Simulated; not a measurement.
# InN: what the fields show

The calculation's input:

```
crystal:
  lattice:
    - [3.5092878761, 0.0, 0.0]
    - [-1.7546439381, 3.03913245, 0.0]
    - [0.0, 0.0, 5.654790795]
  atoms:
    - { symbol: In, position: [0.6666666667, 0.3333333333, 0.5] }
    - { symbol: In, position: [0.3333333333, 0.6666666667, 0.0] }
    - { symbol: "N", position: [0.6666666667, 0.3333333333, 0.875] }
    - { symbol: "N", position: [0.3333333333, 0.6666666667, 0.375] }
hamiltonian:
  xc: pbe
  pseudopotentials: { kind: paw }
  dispersion: d4
kpoints:
  mp_grid: { grid: [9, 9, 5] }
scf:
  occupations: { method: fermi_dirac, width: 0.05 }
output:
  forces: true
  stress: true
  eigenvalues: true
  write_density: true
  write_potential: true
  elf: true
  volumetric_format: npy
```

Launched as:

```sh
dft run input.yaml --threads 2 --pin off --max-ram 5120MiB --backend cpu --events-out ev --progress --plain --runs-dir out
```

Below, planes, directions and counts refer to the conventional cell (a = 3.51 Å, b = 3.51 Å, c = 5.65 Å, α = 90.00°, β = 90.00°, γ = 120.00°).

Space group P6₃mc; computed pressure about 5 GPa in this cell.

These are results of an electronic-structure code Kohn-Sham DFT of a periodic cell, PBE with D4, built-in PAW, not measurements.

Core electrons are frozen (PAW), and the valence fields are smoothed inside the atomic spheres.

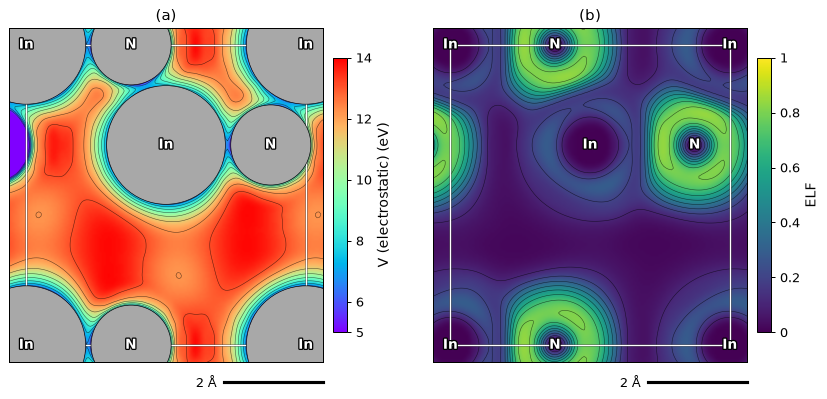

Figure 1. (a) electrostatic potential (local pseudopotential plus Hartree) felt by an electron; (b) electron localisation function on the (110) plane of the conventional cell. Grey discs cover the atomic cores in the potential map.

Question: What do the fields say about this system?

Answer: Atoms in the plane: In and N. In–N (2.12 Å): the ELF peaks at about 0.85 in the valence shell of N, 0.6 Å from its nucleus, and is about 0.25 at the midpoint (no localised pair shows between them). Outside the cores the potential energy rises away from the atoms and is highest about 1.5 Å from the nearest atoms; its zero is arbitrary.

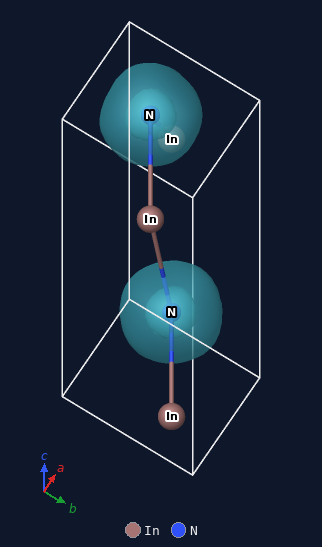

Figure 2. Isosurface of the electron localisation function at 0.7 (cyan), seen at an oblique angle. Only the valence region is drawn (cores and ρ < 0.01 e/Å³ removed). Sticks mark near contacts.

Question: Where are the electrons localised?

Answer: The ELF exceeds this value in two regions wrapped around N (the valence shell of each), counted in one cell of 4 atoms. Regions shared between cells count once.

The PBE+D4 single point behind this (4 atoms in its input) took 2.8 s on 2 threads of Arm Neoverse V2, with a peak memory of 0.35 GiB. The host was shared, so the time is rough. The program was a development build.
